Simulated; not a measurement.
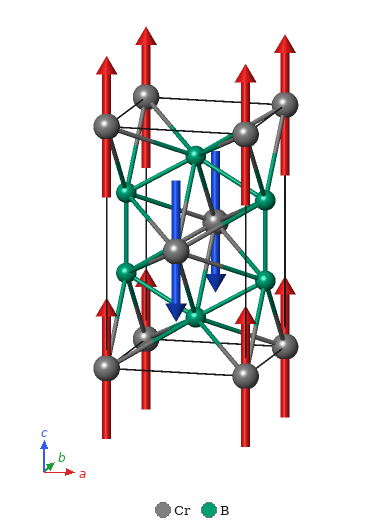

This ball-and-stick model is shown slightly off an axis. The cell (the run's own, in a reduced setting) is drawn as a box. Arrows are the site magnetic moments above 0.25 μB (those induced on non-metal atoms are left out); longer means larger, and red and blue are up and down (without spin-orbit coupling the axis itself is arbitrary).

This is the state reached for CrB2. Results below were computed with an electronic-structure code, DFT r2SCAN, scalar-relativistic, plane waves, PAW; the settings were plane-wave cutoff 500 eV, k-points about 0.18 Å⁻¹ apart, Gaussian smearing of 0.05 eV, collinear spins.

Q: Read the magnetic state from the picture.

A: Antiferromagnetic (within this cell). Site moments: 1 Cr +1.9 μB and 1 Cr −1.9 μB. The net spin moment of the whole cell is 0.0 μB.

The model was built from a structure as deposited in the Crystallography Open Database. It was relaxed at fixed volume with the program, DFT r2SCAN, scalar-relativistic, plane waves, PAW.

The r2SCAN fixed-volume relaxation behind this (6 atoms in its input) took 71 s of wall time on 4 threads of Arm Neoverse V1, with a peak memory of 0.97 GiB. The host was shared, so the time is rough. The program was a development build.
